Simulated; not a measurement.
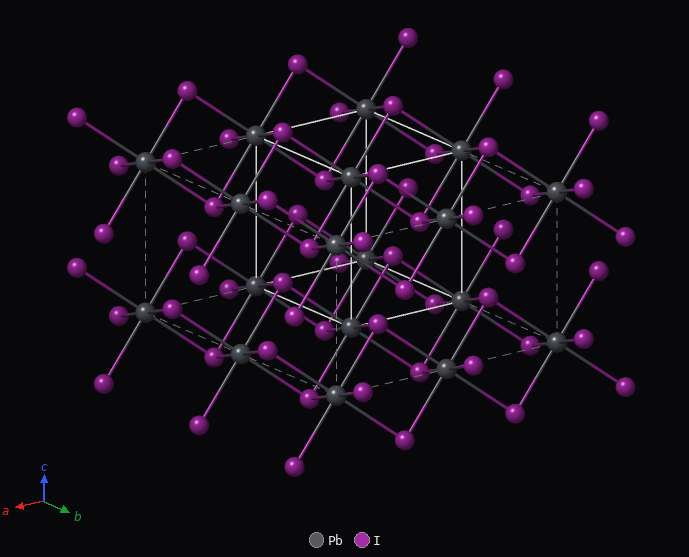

The crystal in a ball-and-stick representation, seen from a general direction. The solid box is one conventional unit cell, and 2×2×1 cells are shown. A few atoms beyond the faces are included. Cell: a = 4.555 Å, b = 4.555 Å, c = 6.977 Å, α = 90.00°, β = 90.00°, γ = 120.00°.

Explain the picture.

- The compound is PbI2.
- Space group P-3m1 (No. 164), lattice primitive hexagonal.
- Among the common structure types it is cadmium iodide (CdI₂, 1T) type.
- Content of the cell: 1 Pb, 2 I (Z = 1).
- Each Pb has six I in an octahedral arrangement at about 3.2 Å. Each I atom has three Pb in a trigonal pyramidal arrangement at about 3.2 Å around it.
- The contacts within bonding distance build PbI2 layers parallel to (001).

Its origin is a structure as deposited in the Crystallography Open Database. Earlier steps of the study may have refined or changed the cell and positions. The program was used for an electronic-structure calculation on it.

Cost: the PBE single point behind this (3 atoms in its input) took 10 s on one thread (processor not recorded). The command was `dft run input.yaml --threads 1 --pin off --max-ram 1331MiB --backend cpu --events-out ev --progress --plain --runs-dir out`. The program was a development build.
